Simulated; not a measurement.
The structure in question:

```cif
data_structure
_symmetry_space_group_name_H-M 'P 1'
_symmetry_Int_Tables_number 1
_cell_length_a 6.8509
_cell_length_b 6.8509
_cell_length_c 6.8509
_cell_angle_alpha 90.000
_cell_angle_beta 90.000
_cell_angle_gamma 90.000
_cell_volume 321.55
loop_
_atom_site_label
_atom_site_type_symbol
_atom_site_fract_x
_atom_site_fract_y
_atom_site_fract_z
_atom_site_occupancy
In1 In 0.25000 0.75000 0.75000 1
In2 In 0.25000 0.25000 0.75000 1
Au1 Au 0.00000 0.00000 0.00000 1
In3 In 0.25000 0.25000 0.25000 1
In4 In 0.25000 0.75000 0.25000 1
Au2 Au 0.00000 0.50000 0.50000 1
In5 In 0.75000 0.75000 0.25000 1
In6 In 0.75000 0.25000 0.25000 1
Au3 Au 0.50000 0.00000 0.50000 1
In7 In 0.75000 0.25000 0.75000 1
In8 In 0.75000 0.75000 0.75000 1
Au4 Au 0.50000 0.50000 0.00000 1
```

Describe what this structure looks like.

Answer. The solid is In2Au. It takes space group Fm-3m (No. 225) on a face-centred cubic lattice. This arrangement goes by the name fluorite (CaF₂ type). The cell comprises 4 formula units: 8 In, 4 Au. Each In atom has four Au in a tetrahedral arrangement at 2.97 Å around it. Au is coordinated by eight In in a cubic arrangement at 2.97 Å. The bonds build a three-dimensional framework.

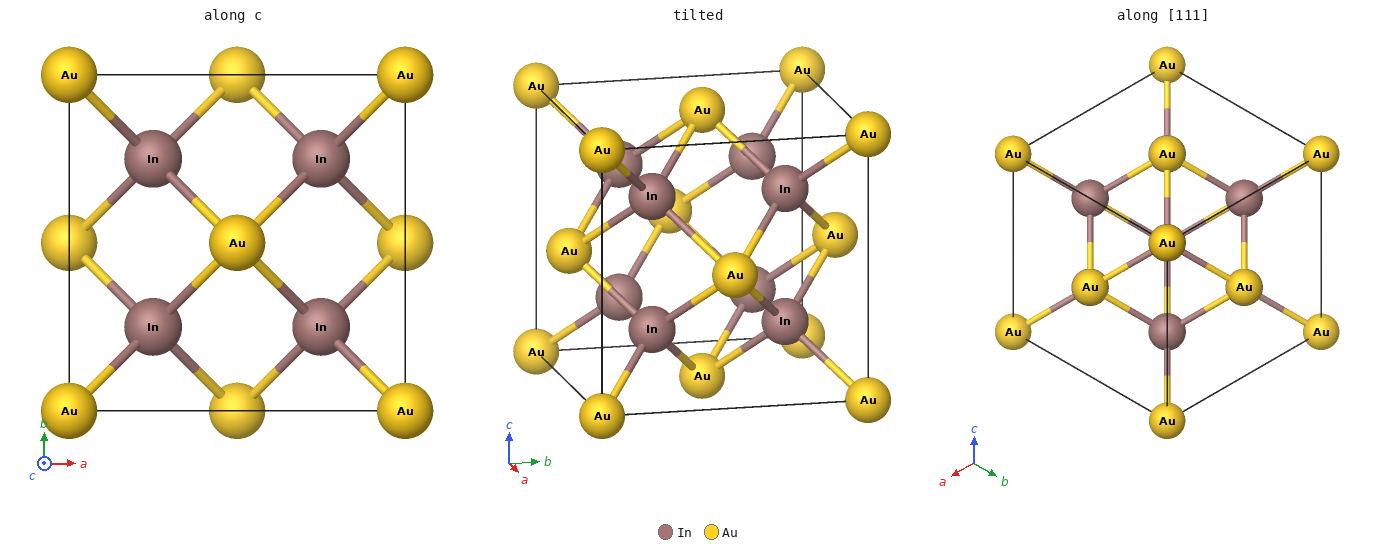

An orthographic ball-and-stick view of the structure, along the c axis, slightly off an axis and along [111]. The lines enclose the conventional unit cell; boundary atoms appear with their images. Colours: indium brown, gold yellow.

The initial geometry was a structure as deposited in the Crystallography Open Database. It was relaxed with the program, DFT PBE, scalar-relativistic, plane waves, PAW under a constraint or pressure on the cell, so some stress remains.

The run behind this (3 atoms in its input) took 29 s of wall time on one thread (processor not recorded). The program was a development build.
